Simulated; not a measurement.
Geometry optimisation.

Program: an electronic-structure code.

```
crystal:
  lattice:
    - [3.4715901269, 0.0, 0.0]
    - [-1.7357950634, 3.0064852414, 0.0]
    - [0.0, 0.0, 5.99738957]
  atoms:
    - { symbol: Pb, position: [0.33333333, 0.66666667, 0.25] }
    - { symbol: Pb, position: [0.66666667, 0.33333333, 0.75] }
basis:
  ecutwfc: 420
kpoints:
  mp_grid: { grid: [15, 15, 8] }
hamiltonian:
  xc: pbesol
scf:
  occupations: { method: gaussian, width: 0.1 }
output:
  forces: true
  stress: true
  eigenvalues: true
  write_density: true
  write_potential: true
  elf: true
  volumetric_format: npy
relax:
  adjacent_minimum: "off"
  f_tol: 0.005
  max_steps: 80
  cell: { stress_tol: 0.05 }
```

Command:
```bash
dft run input.yaml --threads 1 --pin off --max-ram 2560MiB --backend cpu --events-out ev --progress --plain --runs-dir out
```

### How does the optimisation go?

The optimisation met its thresholds at geometry 4, counting the start as the first. The energy fell by about 18 meV/atom from the first step to the last. All forces vanish by symmetry, so only the cell moves. The volume shrinks from 31.3 to 29.9 Å³ per atom (−4 %), as the pressure goes from −1.9 GPa to about 0 GPa.

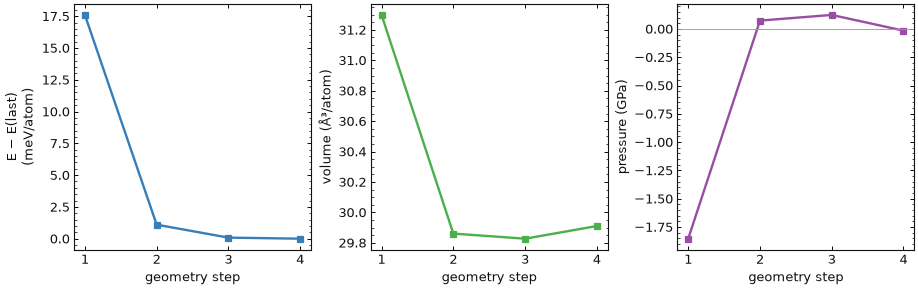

History of the run, step by step. Atoms and cell relax. A closing SCF on a freshly chosen basis isn't drawn.

Run time: a run of the PBEsol cell relaxation behind this (2 atoms in its input) took 21 s of wall time on one thread of AMD EPYC 9R14 (Zen 4), with a peak memory of 0.49 GiB. The host was shared, so the time is rough. The program was a development build.
